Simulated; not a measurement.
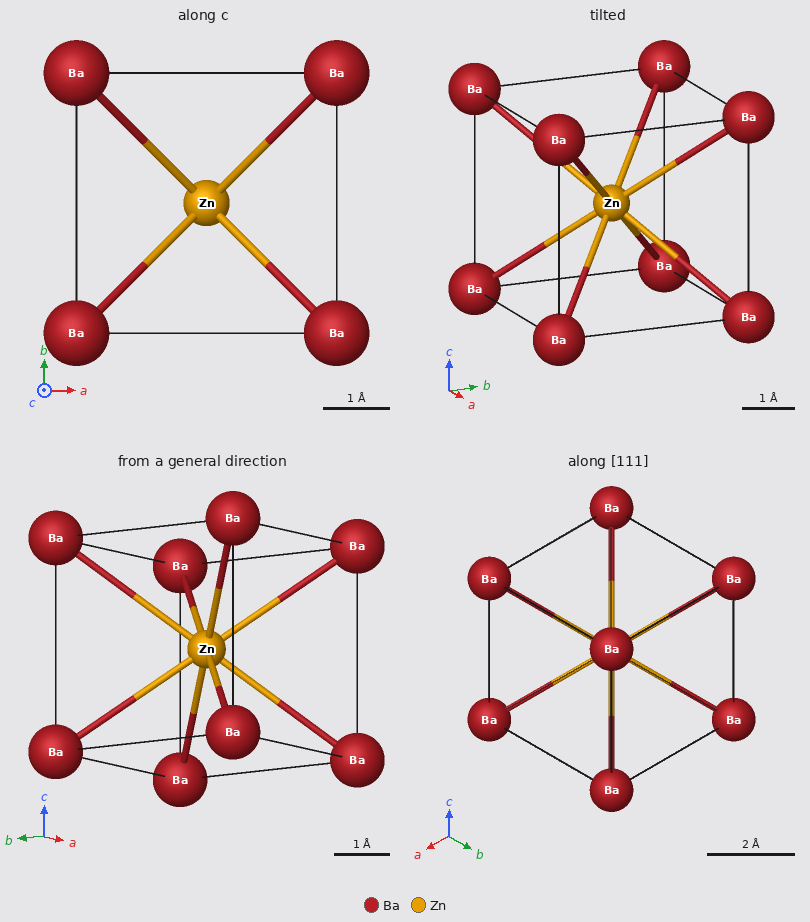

Drawn in the ball-and-stick manner and seen along the c axis, slightly off an axis, from a general direction and along [111]. The frame is the conventional unit cell; atoms at its boundary are shown with their periodic copies.

Size of the cell: a = 3.991 Å, b = 3.991 Å, c = 3.991 Å, α = 90.00°, β = 90.00°, γ = 90.00°.

Bonding distances used: Ba–Zn up to 3.87 Å (cut-off distances).

Read off the composition.

Answer. BaZn. The cell holds 1 Ba, 1 Zn, counting shared atoms by their share.

Which textbook structure type do you recognise?

Answer. Caesium chloride (CsCl, B2) type.

How far does the bonding extend?

Answer. The bonds build a three-dimensional framework.

It goes back to a structure listed in the Materials Project. Relaxation method: DFT PBEsol, scalar-relativistic, plane waves, PAW.

Run time: a run of the PBEsol cell relaxation behind this (2 atoms in its input) took 18 s (wall time) on one thread (processor not recorded). The program was a development build.
